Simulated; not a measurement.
The structure in question:

```
CELL_PARAMETERS angstrom
3.58375 0.00000 0.00000
-1.79187 3.10361 0.00000
0.00000 0.00000 18.35781
ATOMIC_POSITIONS crystal
C 0.00000 0.00000 0.00000
Dy 0.33333 0.66667 0.92689
Dy 0.00000 0.00000 0.73977
C 0.66667 0.33333 0.33333
Dy 0.00000 0.00000 0.26023
Dy 0.66667 0.33333 0.07311
C 0.33333 0.66667 0.66667
Dy 0.66667 0.33333 0.59356
Dy 0.33333 0.66667 0.40644
```

> What would you see if this were drawn?

The solid is Dy$_{2}$C. The structure has R-3m (No. 166) symmetry and a rhombohedral (trigonal R) lattice. The cell holds 9 atoms (6 Dy, 3 C), Z = 3. The C atoms are each bonded to six Dy in an octahedral arrangement at 2.47 Å. Each Dy is bonded to three C in a trigonal pyramidal arrangement at 2.47 Å. The bonds build Dy2C layers parallel to (001).

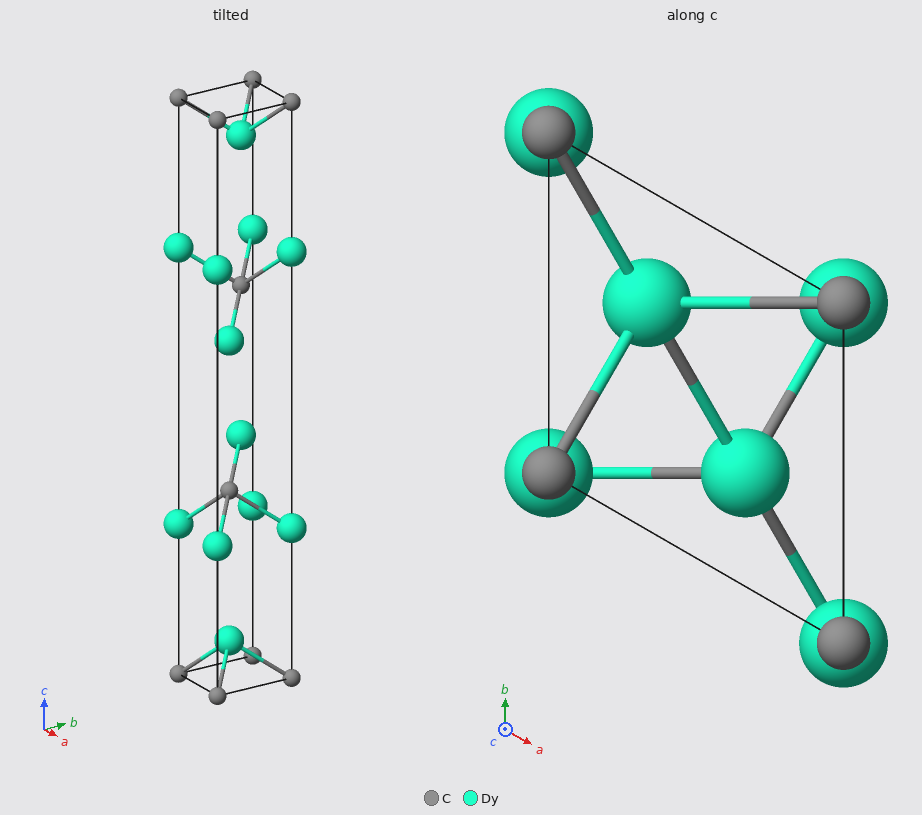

Ball-and-stick drawing of the structure, looking slightly off an axis and along the c axis. The outline marks the conventional unit cell.

Origin of the cell: a structure listed in the Materials Project. Earlier steps of the study, as a rule a relaxation of our own, may have changed the cell and positions, so they can lie some per cent off the listed ones. A calculation with the program used it as input.

Cost: the PBE+U single point behind this (3 atoms in its input) took 9.3 s of wall time on 2 threads of Arm Neoverse V2, with a peak memory of 0.46 GiB. Command: `dft run input.yaml --threads 2 --pin off --max-ram 2662MiB --backend cpu --events-out ev --progress --plain --runs-dir out`. The host was shared, so the time is rough. The program was a development build.
